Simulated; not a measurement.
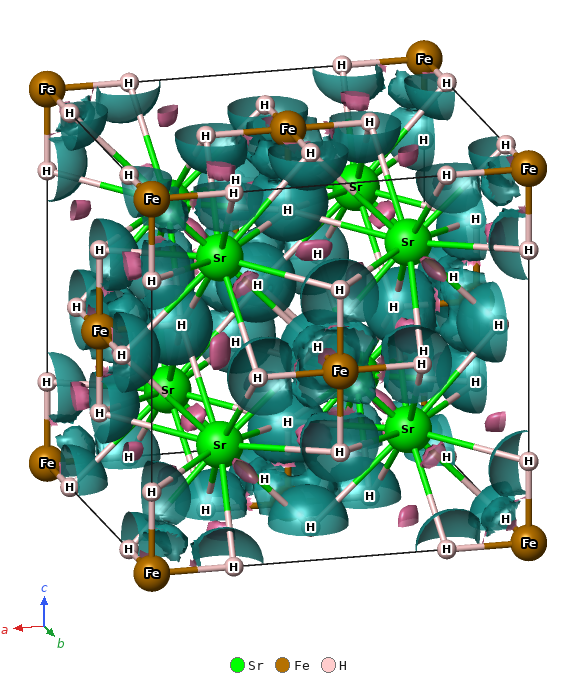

Sr₂FeH₆. Bonding charge density, ρ(crystal) − Σ ρ(neutral atoms): teal surfaces at +0.04 and pink ones at −0.04 e/Å³, in the conventional cell seen at an oblique angle (the regions close to the nuclei are left out). Cores are masked to 1.0 Å (Sr), 0.9 Å (Fe) and 0.4 Å (H).

Space group Fm-3m; computed without spin polarisation. The cell comes from a database of computed structures, not from a measurement.

Level of theory: DFT r2SCAN, scalar-relativistic, plane waves, PAW.

In a PAW calculation such maps are meaningful between the atoms, not at the nuclei.

Input file:

```
crystal:
  lattice:
    - [0.0, 3.70765225, 3.70765225]
    - [3.70765225, 0.0, 3.70765225]
    - [3.70765225, 3.70765225, 0.0]
  atoms:
    - { symbol: Sr, position: [0.75, 0.75, 0.75] }
    - { symbol: Sr, position: [0.25, 0.25, 0.25] }
    - { symbol: Fe, position: [0.0, 0.0, 0.0] }
    - { symbol: H, position: [0.78245799, 0.78245799, 0.21754201] }
    - { symbol: H, position: [0.21754201, 0.78245799, 0.21754201] }
    - { symbol: H, position: [0.78245799, 0.21754201, 0.21754201] }
    - { symbol: H, position: [0.21754201, 0.21754201, 0.78245799] }
    - { symbol: H, position: [0.78245799, 0.21754201, 0.78245799] }
    - { symbol: H, position: [0.21754201, 0.78245799, 0.78245799] }
basis:
  ecutwfc: 500
  fft_grid_basis: typed
kpoints:
  mp_grid: { grid: [8, 8, 8] }
hamiltonian:
  xc: r2scan
  pseudopotentials: { kind: paw }
scf:
  occupations: { method: gaussian, width: 0.05 }
output:
  forces: true
  stress: true
  eigenvalues: true
  bader: true
  write_density: true
  volumetric_format: npy
  elf: true
```

Command:

```sh
dft run input.yaml --threads 2 --pin off --max-ram 4096MiB --backend cpu --events-out ev --progress --plain --runs-dir out
```

The picture shows the conventional cell (a = 7.42 Å, b = 7.42 Å, c = 7.42 Å, α = 90.00°, β = 90.00°, γ = 90.00°).

**Describe the bonding charge.**

Fe–H (1.61 Å): Δρ is −0.16 e/Å³ at the midpoint (inside or at the edge of a masked core, so read it with care). H–Sr (2.63 Å): Δρ is −0.019 e/Å³ at the midpoint, so little or no bond charge builds up halfway. Fe–Sr (3.21 Å): Δρ is −0.011 e/Å³ at the midpoint. Over the whole cell, outside the masked cores, the largest gain lies at the edge of the masked core of H, and the largest loss, 0.04 e/Å³, lies 1.9 Å from a strontium nucleus and 1.9 Å from a hydrogen one. In all about 0.20 e an atom is rearranged against the free atoms. Bader charges: Sr +1.49, Fe +0.40 and H −0.56 e.

Run time: the run behind this (9 atoms in its input) took 71 s on 2 threads of Arm Neoverse N1, with a peak memory of 0.67 GiB. The host was shared, and the program was a development build.
